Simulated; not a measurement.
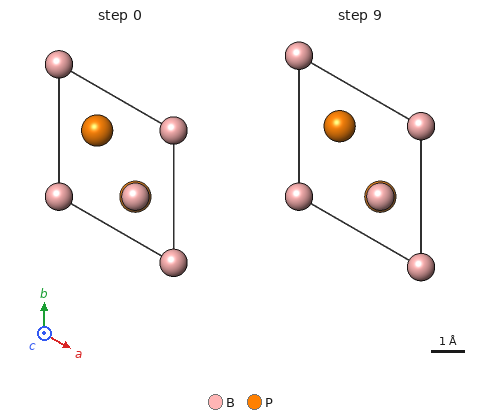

The structure of a crystal of B2P (a generated structure, set up in P6_3/mmc) before (left) and after (right) a relaxation, at one scale.

Style: ball-and-stick. Shown: the cell of the calculation, along the c axis.

Case: Bi → P, In → B on all its sites, cell and atoms relaxed.

These are results of DFT r2SCAN, scalar-relativistic, plane waves, PAW, not measurements. (plane-wave cutoff 500 eV; k-point mesh 12 × 12 × 10; occupations gaussian; smearing width 0.1 eV; no spin polarisation; cell and atoms relaxed; force threshold 0.01 eV/Å; at most 60 steps)

**Describe what moved and what it gained.**

The atoms keep their places relative to the cell (all moves are under 0.005 Å). The drawn cell changes as follows: a = b 4.094 → 4.360 Å (+6.5 %), c 3.829 → 3.652 Å (−4.6 %); the volume changes by +8.2 %. Near-neighbour distances that change, for instance: B–B 1.914 → 1.826 Å, B–P 1.914 → 1.826 Å. The space group stays P6_3/mmc (No. 194). After 8 accepted moves (9 points after the start) the energy has fallen by 25.4 meV per atom. All forces vanish by symmetry, so only the cell relaxes. The pressure goes from 0.60 to −0.05 GPa. At 1 point the geometry stayed and the basis and grid were re-selected for the new cell (energy shift of 0.2 meV per atom at most each time). The run took 4.9 min on 1 thread of Arm Neoverse N1, with other jobs on the host, peak memory 0.54 GiB.

Limits of the set-up: without a dispersion correction the spacing of layers or molecules that only dispersion holds together is unreliable.
